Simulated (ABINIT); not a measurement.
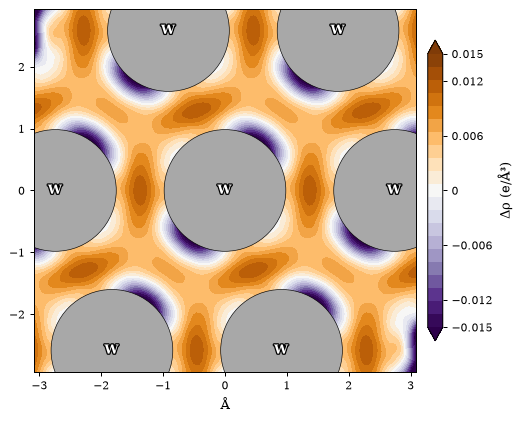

W. Difference of the valence pseudo-densities of two functionals at the same geometry, on the (001) plane of the calculation cell: one of BLYP and SCAN less the other.

Both computed with ABINIT (plane waves, PAW), on the same k-point mesh. Grey discs cover the atomic cores.

### Which was subtracted from which, and what does the map show?

It is SCAN less BLYP. Against BLYP, SCAN gives a change of +0.012 e/Å³ at the midpoint of W–W.

Time and hardware: of two timed runs behind this, the shorter needed 14 s of wall time and the longer 74 s, on one thread of Arm Neoverse V1. The hosts were shared, so the times are rough.
